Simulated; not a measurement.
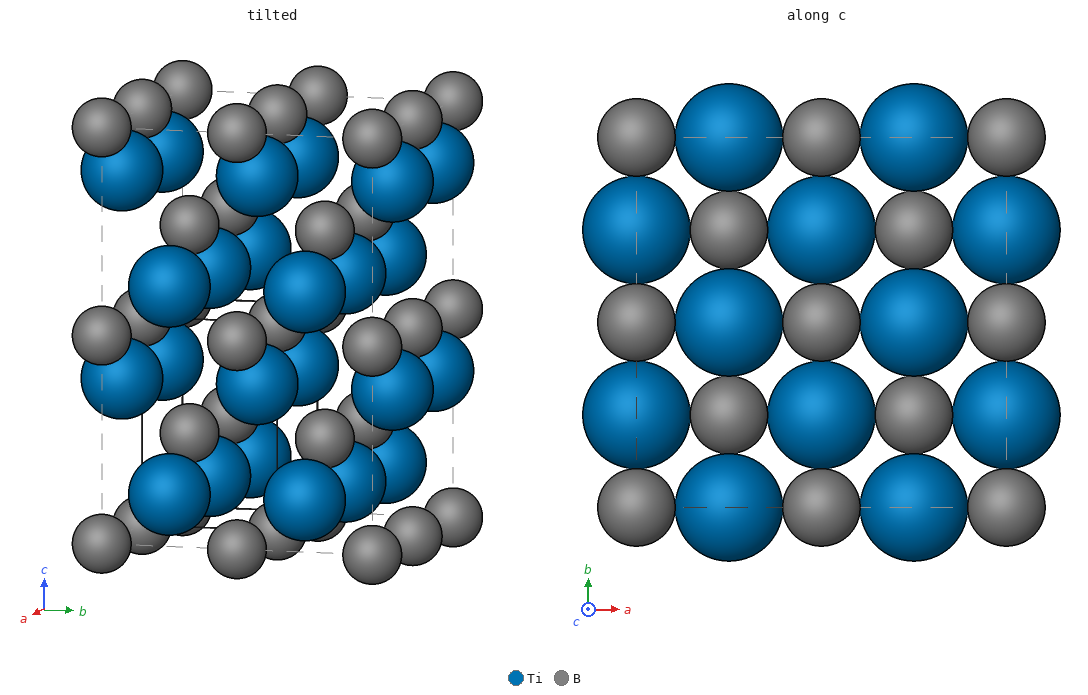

The image is a spheres-only drawing of a crystal, viewed slightly off an axis and along the c axis. The solid box is one conventional unit cell, and 2×2×2 cells are shown.

TiB, space group I-4m2 (No. 119), a = 2.82 Å, b = 2.82 Å, c = 4.20 Å, α = 90.00°, β = 90.00°, γ = 90.00°.

Run with DFT PBEsol, scalar-relativistic, plane waves, PAW and these settings: plane-wave cutoff 420 eV, k-points about 0.13 Å⁻¹ apart, Gaussian smearing of 0.15 eV, no spin polarisation.

> Predict the gap.

No gap: in this calculation bands cross the Fermi level.

> How far is the cell from zero pressure?

The computed pressure is 161.8 GPa (compressed: it would expand). The stress isn't hydrostatic: its largest component is 170.7 GPa in size.

Starting structure: a structure as deposited in the Crystallography Open Database. The cell was then strained or its atoms displaced on purpose. An electronic-structure calculation with the program was run on it.

At this level of theory the cell isn't at rest (compressed, at 162 GPa), so its distances can differ from those at equilibrium, the more so the softer the solid.

The PBEsol single point behind this (2 atoms in its input) needed 6.8 s of wall time on one thread (processor not recorded). The program was a development build.
